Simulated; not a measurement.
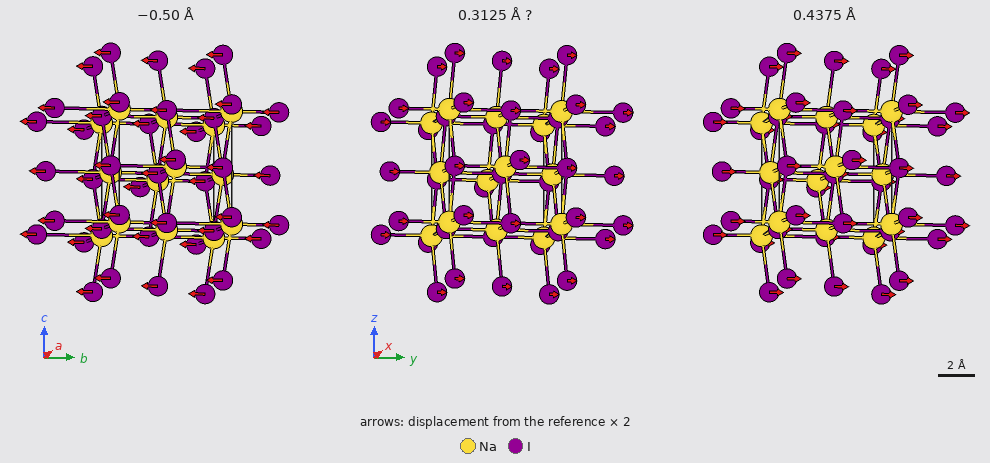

Energy scan for crystalline NaI (Fm-3m), in which the whole I sublattice is shifted rigidly, along Cartesian [0 1 0], all else fixed. The picture is a ball-and-stick view of the conventional cell (4 times the calculation's cell), seen along the a axis, with a slight tilt. Red arrows: displacements from the reference. Lengths and directions refer to the drawn axes.

Method: DFT PBEsol, scalar-relativistic, plane waves, PAW. (plane-wave cutoff 420 eV; k-point mesh 6 × 6 × 6; occupations gaussian; smearing width 0.05 eV; no spin polarisation). Energies (free energies at the smearing named) are counted from the cell as listed in its source, which wasn't relaxed.

| displacement (Å) | ΔE (meV/cell) |
| --- | --- |
| −0.5000 | 160.3 |
| −0.2500 | 29.4 |
| 0.0000 | 0.0 |
| 0.0625 | 1.6 |
| 0.1250 | 6.7 |
| 0.1875 | 15.7 |
| 0.3125 | ? |
| 0.3750 | 75.9 |
| 0.4375 | 112.2 |

**Fill in the missing row.**

A straight line between the two neighbours gives 55.8 meV/cell. A cubic through the four nearest rows (0.1250, 0.1875, 0.3750, 0.4375) gives, with Lagrange weights, (−0.2000)(6.7) + (0.5000)(15.7) + (1.0000)(75.9) + (−0.3000)(112.2) = 48.8 meV/cell. The calculation gives 49.0 meV/cell, so the cubic is 0.2 meV/cell too low and the straight line 6.8 meV/cell too high, as the curve bends upwards here.

The whole profile:

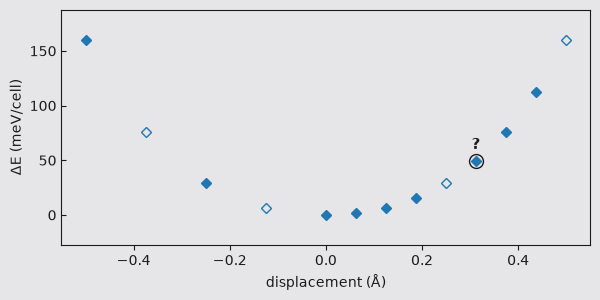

Run times: 9 of the runs behind this (PBEsol single point; inputs of 2 atoms) took 1.3 to 3.1 s of wall time each (median 3 s), on one thread (processor not recorded). Launch command: `dft run input.yaml --threads 1 --pin off --max-ram 1228MiB --backend cpu --events-out ev --progress --plain --runs-dir out`. The program was a development build.
